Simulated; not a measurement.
```
CELL_PARAMETERS angstrom
3.86601 0.00000 0.00000
-1.93300 3.34806 0.00000
0.00000 0.00000 6.35716
ATOMIC_POSITIONS crystal
Li 0.66667 0.33333 0.87602
Li 0.33333 0.66667 0.37602
Cl 0.66667 0.33333 0.49898
Cl 0.33333 0.66667 0.99898
```

Space group P6₃mc; a structure from a database of computed crystals, not necessarily the ambient phase; changed on purpose from its base cell (strain -0.0150 x Voigt [1, 1, 0, 0, 0, 0], atoms carried along); computed pressure about −2 GPa in this cell.

The calculation used DFT LDA, scalar-relativistic, plane waves, PAW.

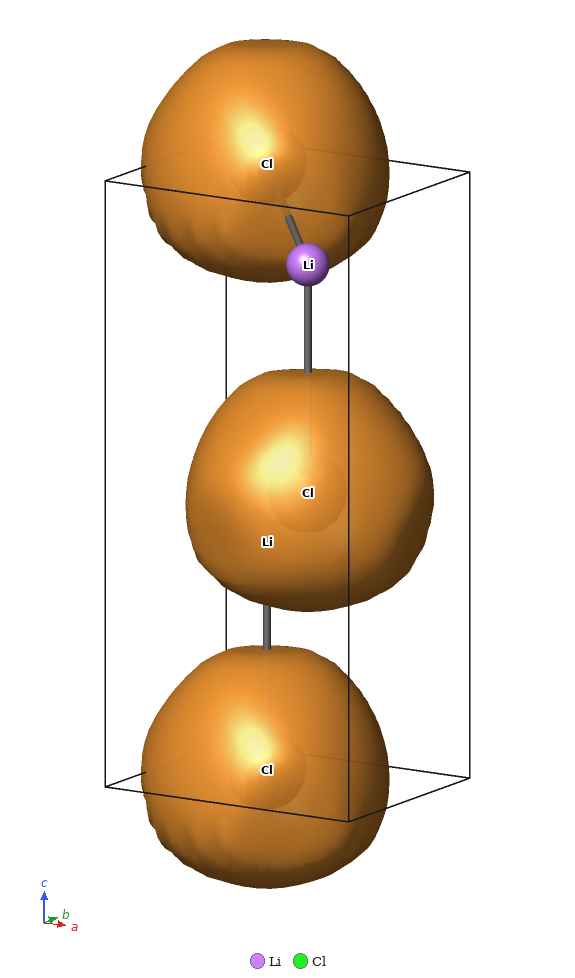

LiCl. Isosurface of the ELF at 0.7 (orange), seen slightly off an axis. Only the valence region is drawn (cores and ρ < 0.01 e/Å³ removed). Sticks mark near contacts.

In a PAW calculation such maps are meaningful between the atoms, not at the nuclei.

Describe the localisation domains.

Answer. The ELF exceeds this value in two regions wrapped around Cl (the valence shell of each), counted in one cell of 4 atoms. Any copies at cell faces, edges or corners count once.

Values along some short contacts:
Li–Cl (2.36 Å): the ELF peaks at about 0.90 in the valence shell of Cl, 0.9 Å from its nucleus, and falls to about 0 next to Li (a largely ionic contact).

Does the calculation give a band gap?

Answer. It is gapped, with a Kohn–Sham gap of 5.6 eV on the k-point mesh, an upper bound to the gap of this method.

The LDA single point behind this (4 atoms in its input) took 9.7 s of wall time on one thread (processor not recorded). Command: `dft run input.yaml --threads 1 --pin off --max-ram 1228MiB --backend cpu --events-out ev --progress --plain --runs-dir out`. The program was a development build.
